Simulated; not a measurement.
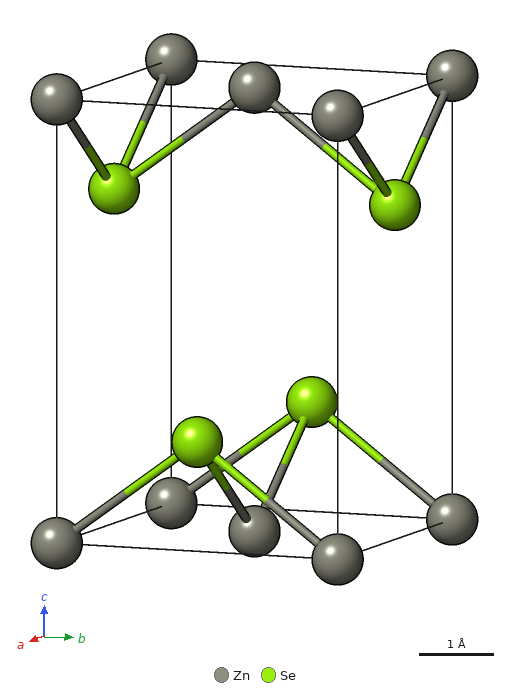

The starting point is a symmetric starting cell of ZnSe. Style: ball-and-stick. Shown: the cell of the calculation, slightly off an axis.

Method: DFT r2SCAN, scalar-relativistic, plane waves, PAW. Set-up: plane-wave cutoff 500 eV; k-point mesh 8 × 8 × 6; occupations gaussian; smearing width 0.02 eV; no spin polarisation.

Now this is done to it. The cell is strained by −1.0 % along c and −2.5 % across it (volume −5.8 %) and the Se atoms are displaced by 0.35 Å relative to the cell: Se4 0.35 Å along +c. No relaxation follows. The starting cell wasn't computed here and needn't be at equilibrium, so the pressure needn't be due to the change alone.

The input:
```yaml
crystal:
  lattice:
    - [4.0057077593, 0.0, 0.0]
    - [0.0, 4.0057077593, 0.0]
    - [0.0, 0.0, 6.0106784595]
  atoms:
    - { symbol: Zn, position: [0.0, 0.0, 0.0] }
    - { symbol: Zn, position: [0.5, 0.5, 0.0] }
    - { symbol: Se, position: [0.0, 0.5, 0.1880373302] }
    - { symbol: Se, position: [0.5, 0.0, 0.8119626698] }
basis:
  ecutwfc: 500
kpoints:
  mp_grid: { grid: [8, 8, 6] }
hamiltonian:
  xc: r2scan
scf:
  occupations: { method: gaussian, width: 0.02 }
output:
  forces: true
  stress: true
  eigenvalues: true
```

Launched with:
```bash
dft run input.yaml --threads 1 --pin off --max-ram 1331MiB --backend cpu --events-out ev --progress --plain --runs-dir out
```

What does the calculation give for the changed structure?

Answer. The pressure is 18.5 GPa (not all of it need come from the change, since the unchanged cell can be under pressure at this level too). The principal stresses (compression positive) are 15.4 GPa along c and 20.0 GPa across it. The largest forces, 4.3 eV/Å, act on Se3 and Se4; on Se3 it points along +c. The forces point straight back along the displacements (cosine −1.00). Among the bonded contacts that change: Se–Zn 2.540 → 2.300 Å. The space group stays P4/nmm (No. 129).

Drawn alike, the variant:

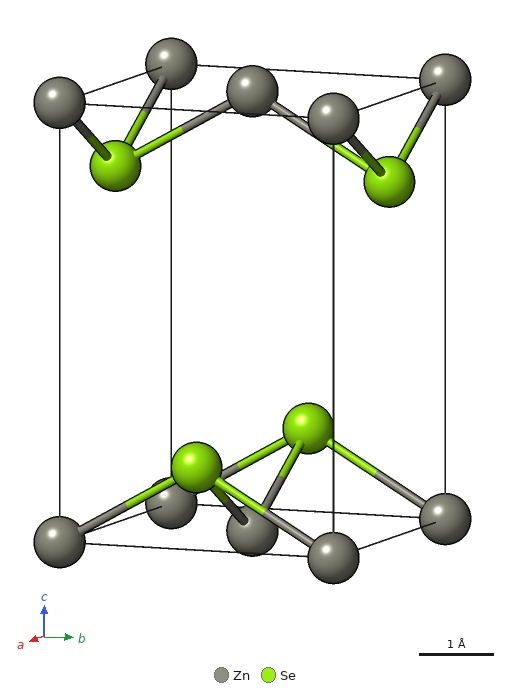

Cost: the r2SCAN single point behind this (4 atoms in its input) took 38 s of wall time on one thread (processor not recorded). The program was a development build.
